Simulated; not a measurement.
# Calculations on CsPbF$_{3}$

## 1. Relaxation

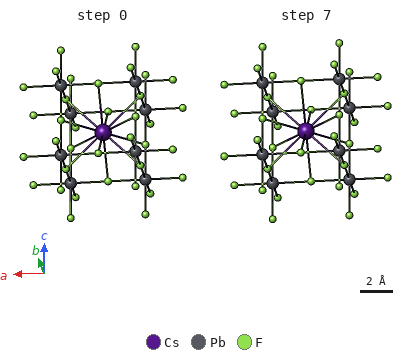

The structure of solid CsPbF$_{3}$ (set up in Pm-3m) before (left) and after (right) a relaxation, at one scale.

The picture is a ball-and-stick view of the cell of the calculation, seen from a free direction.

Level of theory: DFT PBE, scalar-relativistic, plane waves, PAW. Settings: plane-wave cutoff 420 eV; k-point mesh 6 × 6 × 6; occupations gaussian; smearing width 0.02 eV; no spin polarisation; cell and atoms relaxed; force threshold 0.005 eV/Å; at most 80 steps.

### Summarise the run.

After 5 accepted moves (7 points after the start) the energy has fallen by 0.103 eV per cell of the calculation. All forces vanish by symmetry, so only the cell relaxes. The pressure goes from 3.85 to 0.02 GPa. The SCF was repeated twice at an unchanged geometry on a basis and grid sized afresh for the cell, which shifted the energy by 25.4 meV per cell of the calculation at most. The atoms keep their places relative to the cell (all moves are under 0.005 Å). Cell: a = b = c 4.775 → 4.905 Å (+2.7 %). Volume +8.4 %. Near-neighbour distances that change, for instance: Cs–F 3.376 → 3.469 Å, F–Pb 2.387 → 2.453 Å. The space group stays Pm-3m (No. 221). The run took 17 s on 1 thread of Intel(R) Xeon(R) Platinum 8559C (Emerald Rapids), on a shared host, peak memory 0.47 GiB.

## 2. A change

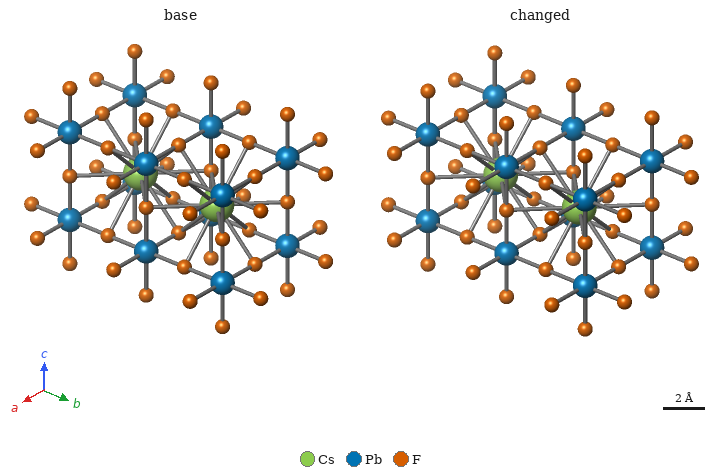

Left: solid CsPbF3 (set up in Pm-3m). Right: the same structure after one change, at the same scale. Style: ball-and-stick. Shown: the cell of the calculation, repeated 1 × 2 × 1 with one cell outlined, from a free direction.

All numbers below come from DFT PBE, scalar-relativistic, plane waves, PAW. Settings: plane-wave cutoff 420 eV; k-point mesh 6 × 6 × 6; occupations gaussian; smearing width 0.02 eV; no spin polarisation.

What distinguishes the right structure from the left one?

Biaxial strain in the a–b plane, +3.0 %, is applied. The c axis and the atoms are relaxed.

How do the computed properties respond?

Energy change: +10.5 meV per atom. Pressure: 0.0 GPa before, −1.5 GPa after. The principal stresses (compression positive) are 0.0 GPa along c and −2.2 GPa across it. The drawn cell changes as follows: a = b 4.905 → 5.053 Å (+3.0 %), c 4.905 → 4.844 Å (−1.2 %); the volume changes by +4.8 %. The atoms keep their places relative to the cell (all moves are under 0.005 Å). Near-neighbour distances before and after: Cs–F 3.469 → 3.500 to 3.573 Å, F–Pb 2.453 → 2.422 to 2.526 Å. The space group (tolerance 0.01 Å) goes from Pm-3m (No. 221) to P4/mmm (No. 123).

## 3. Series

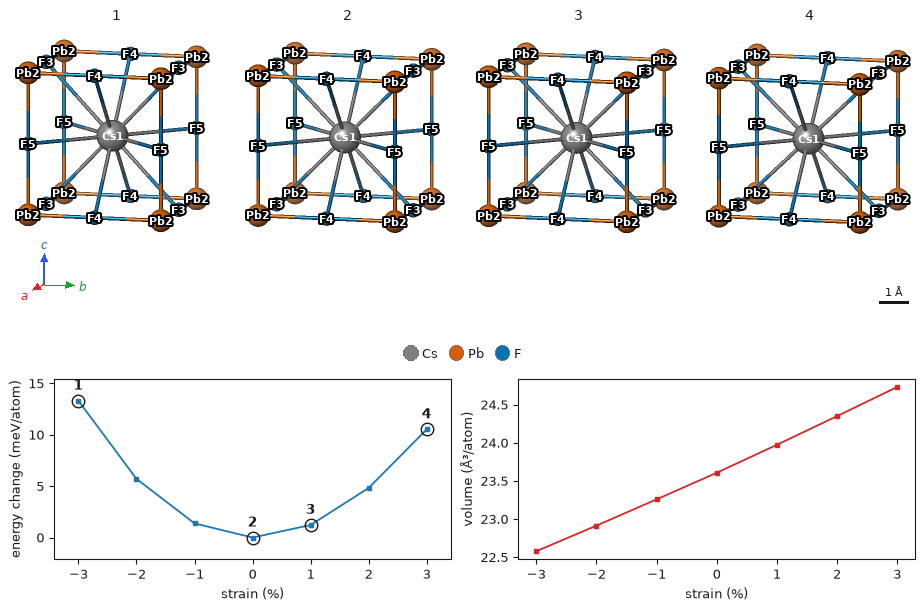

Members of a series of calculations on crystalline CsPbF3 (set up in Pm-3m), marked on the first curve. Style: ball-and-stick. Shown: the cell of the calculation, slightly off an axis.

Computed with DFT PBE, scalar-relativistic, plane waves, PAW. (plane-wave cutoff 420 eV; k-point mesh 6 × 6 × 6; occupations gaussian; smearing width 0.02 eV; no spin polarisation)

Question: Which kind of strain is it, and how does the structure respond?

Answer: Biaxial strain in the a–b plane, c and atoms relaxed. 1 (strain −3.0 %): energy change 13.3 meV/atom, volume 22.58 Å³ per atom. 2 (strain 0.0 %): energy change 0.0 meV/atom, volume 23.61 Å³ per atom. 3 (strain 1.0 %): energy change 1.2 meV/atom, volume 23.97 Å³ per atom. 4 (strain 3.0 %): energy change 10.5 meV/atom, volume 24.73 Å³ per atom. The rest compares 1 with 4. The volume changes by +9.5 %, with a = b 4.758 → 5.053 Å (+6.2 %), c 4.986 → 4.844 Å (−2.9 %). Some distances before and after: Cs–F 3.365 → 3.573 Å, F–Pb 2.379 → 2.526 Å, F–Pb 2.493 → 2.422 Å.
